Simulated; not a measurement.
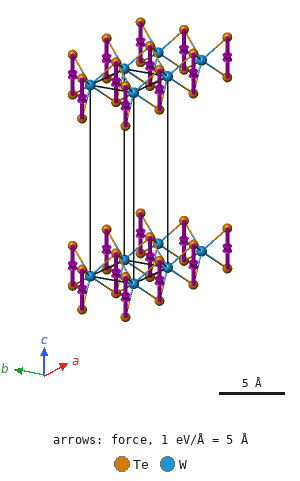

Starting geometry of crystalline Te$_{2}$W (set up in P-6m2) with the computed forces as purple arrows. Style: ball-and-stick. Shown: the cell of the calculation, repeated 2 × 1 × 1 with one cell outlined, from a free direction.

Case: equal strain along all axes, cell held, atoms relaxed: +1.0 %.

The calculation used an electronic-structure code, DFT PBE+D3(BJ), scalar-relativistic, plane waves, PAW. (plane-wave cutoff 420 eV; k-point mesh 9 × 9 × 2; occupations gaussian; smearing width 0.02 eV; no spin polarisation; atoms relaxed in a fixed cell; force threshold 0.008 eV/Å; at most 40 steps)

### Is this structure relaxed? If not, where do the atoms go?

It isn't relaxed: the largest force vector, on Te atoms, is 0.45 eV/Å. The atoms end up moving mostly along the starting forces (cosine between the two patterns 1.00). The largest moves, 0.033 Å, are those of Te atoms. W stays in place. The lattice vectors keep their values. Some distances before and after: Te–W 2.754 → 2.732 Å. The space group stays P-6m2 (No. 187). After 2 accepted moves (4 points after the start) the energy has fallen by 5.0 meV per atom. Largest force component: 0.45 eV/Å at the start, 0.0024 eV/Å at the end. The line search rejected the trial step at point 1 of the run, counted from 0. 1 step only repeated the SCF at the same geometry.

Timing: the PBE+D3(BJ) relaxation behind this (3 atoms in its input) needed 89 s (wall time) on one thread (processor not recorded). The command was `dft run input.yaml --threads 1 --pin off --max-ram 1331MiB --backend cpu --events-out ev --progress --plain --runs-dir out`. The program was a development build.
